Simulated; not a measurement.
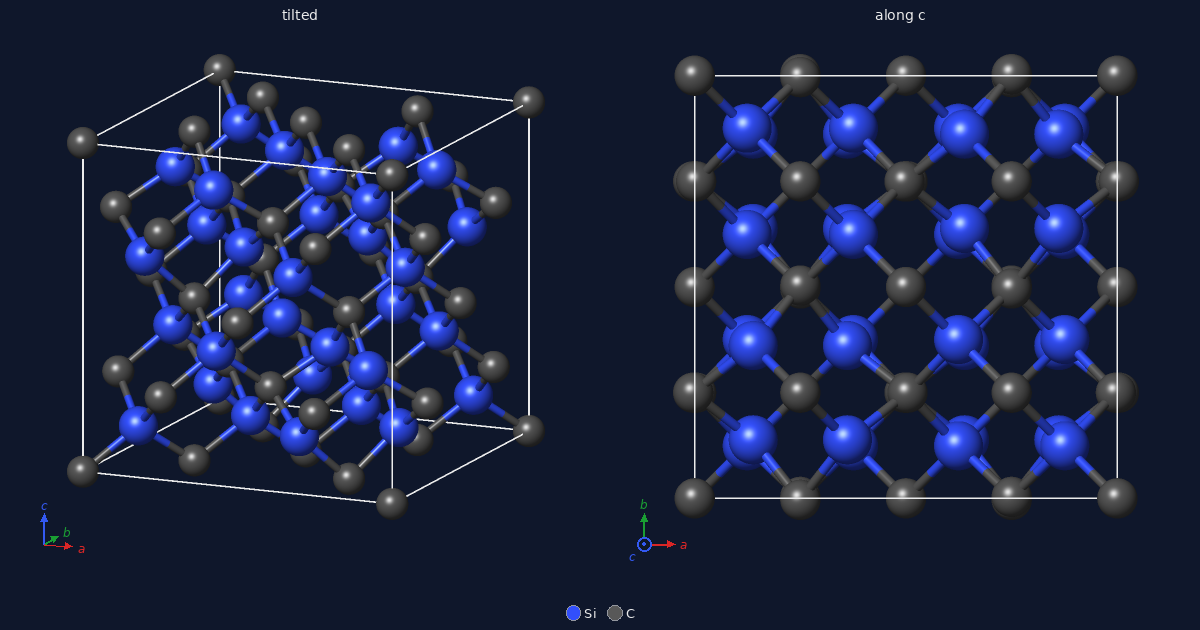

Crystal structure, ball-and-stick style, seen slightly off an axis and along the c axis. One conventional unit cell is outlined, and atoms on its boundary appear in each equivalent place.

The composition is Si₈C₇.

> What is the coordination of C?

Four Si in a distorted tetrahedral arrangement.

> How far does the bonding extend?

The bonds build a three-dimensional framework.

The model was built from a structure as deposited in the Crystallography Open Database. Later steps of the study changed the cell or its atoms. It was set up as input for a calculation with the program.

Run time: the PBE path search behind this (15 atoms in its input) lasted 3.7 min of wall time on 4 threads of Arm Neoverse V1, with a peak memory of 1.6 GiB. The host was shared, so the time is rough. The program was a development build.
